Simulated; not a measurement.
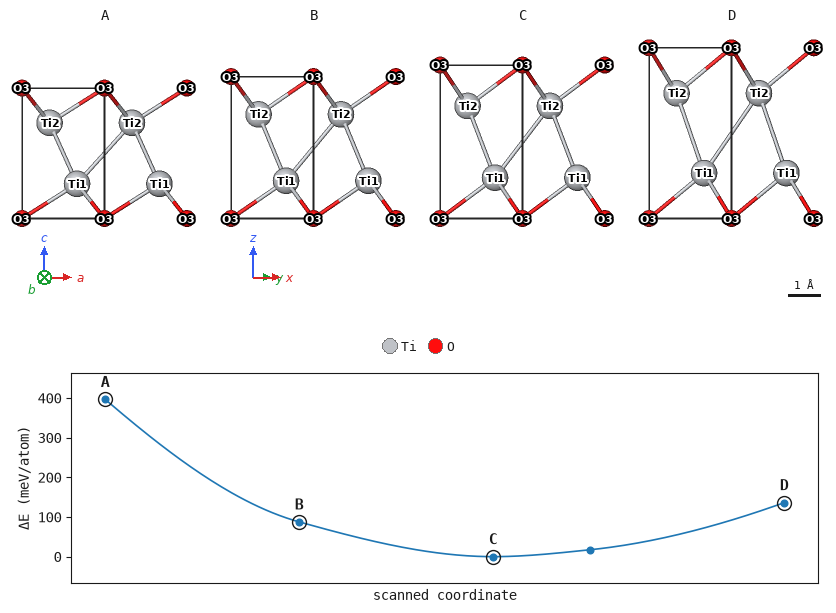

Frames of a one-coordinate scan of solid Ti$_{2}$O (P-3m1). x, y and z are the Cartesian axes of the input. Style: ball-and-stick. Shown: the cell of the calculation, repeated 2 × 2 × 1 with one cell outlined, along the b axis.

Theory: DFT PBE, scalar-relativistic, plane waves, PAW. Set-up: plane-wave cutoff 420 eV; k-point mesh 18 × 18 × 10; occupations gaussian; smearing width 0.15 eV; no spin polarisation. Energies (free energies at the smearing named) are counted from the relaxed crystal.

Which coordinate changes from frame to frame?

Answer. The cell is strained along z alone, with the atoms kept at their fractional coordinates. In the frames the strain is −0.15 (A), −0.075 (B), 0.00 (C), 0.1125 (D). The lowest computed point lies at the strain 0.00 (0 meV/atom). The end points stand at 396 meV/atom (−0.15) and 136 meV/atom (0.1125). The distortion keeps the space group P-3m1. At the strain −0.15 the cell of the drawing goes c 4.805 → 4.084 Å.

Timing: 5 of the runs behind this (PBE single point; inputs of 3 atoms) took 8 to 11 s of wall time each (median 9.3 s), on one thread (processor not recorded). The program was a development build.
